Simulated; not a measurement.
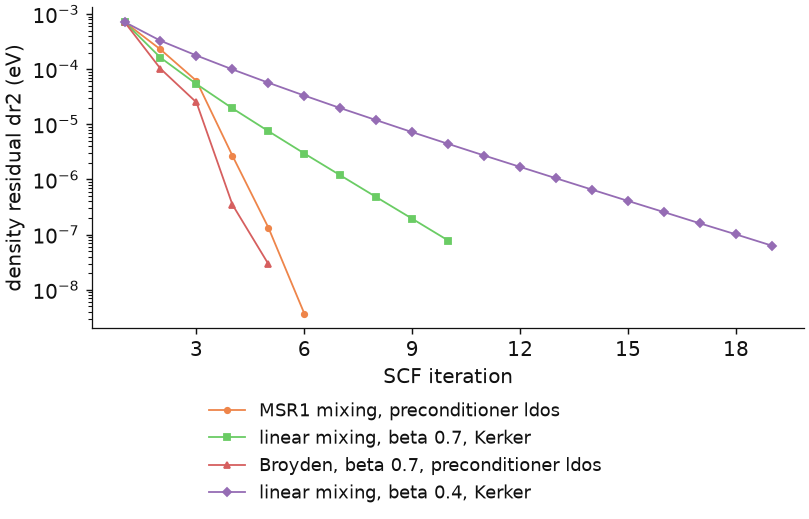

The same cell was run with different SCF settings; each curve is one run.
System: CaB₆ (Pm-3m, 7 atoms in the cell).
Method: DFT, PBE, PAW, plane waves, scalar-relativistic; cutoff 420 eV, 6×6×6 k-mesh, Fermi–Dirac smearing of 0.05 eV.
All start from atomic densities corrected by a trained network.
Iteration limit: 50.

Which runs converged, and in how many iterations?

“Broyden, beta 0.7, preconditioner ldos” converged in 5 iterations. “MSR1 mixing, preconditioner ldos” converged in 6 iterations. “linear mixing, beta 0.7, Kerker” converged in 10 iterations. “linear mixing, beta 0.4, Kerker” converged in 19 iterations.

The converged runs agree in energy within 1 meV per atom.

Run times: 4 timed runs behind this (inputs of 7 atoms) took 0.78 to 1.3 s of wall time each, on 2 threads of Arm Neoverse V2. The hosts were shared, so the times are rough. The program was a development build.
